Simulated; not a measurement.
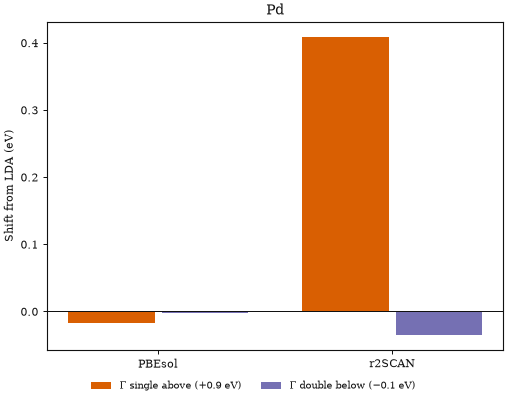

Levels near the Fermi level of Pd, space group P6_3/mmc, 4 atoms in the cell (a = 2.763 Å, c = 9.118 Å (hexagonal axes)), a metal, by three methods on one cell, as shifts from LDA. Each level is counted from the Fermi level of its run and named by k point, degeneracy (spin aside) and side; the legend gives its LDA energy. The cell is at −12 GPa in LDA.

### Which method departs most from LDA, and how?

r2SCAN: it moves Γ single above by +0.41 eV and Γ double below by −0.04 eV. At these levels the other method stays within 0.02 eV of LDA.

| method | Γ single above (eV) | Γ double below (eV) |
| --- | --- | --- |
| LDA | 0.86 | −0.13 |
| PBEsol | 0.84 | −0.14 |
| r2SCAN | 1.27 | −0.17 |

Settings. LDA: all-electron LAPW, 11×11×3 k mesh, Fermi-Dirac smearing of 0.05 eV. PBEsol: all-electron LAPW, 11×11×3 k mesh, Fermi-Dirac smearing of 0.05 eV. r2SCAN: all-electron LAPW, 11×11×3 k mesh, Fermi-Dirac smearing of 0.05 eV. No run carries moments or holds spin-orbit coupling.

With so many states at the Fermi level a magnetic or distorted state may lie lower. This isn't the form of Pd at room conditions, which is fcc. The Fermi levels are those of this mesh and smearing.

Wall time of the runs with 4 atoms in the input: PBEsol band structure, 37 s; LDA band structure, 38 s; r2SCAN band structure, 40 s. They ran on 2 threads of AMD EPYC 7R43 (Zen 3). Each time covers all that its run computed. The hosts were shared with other jobs. The program was a development build.
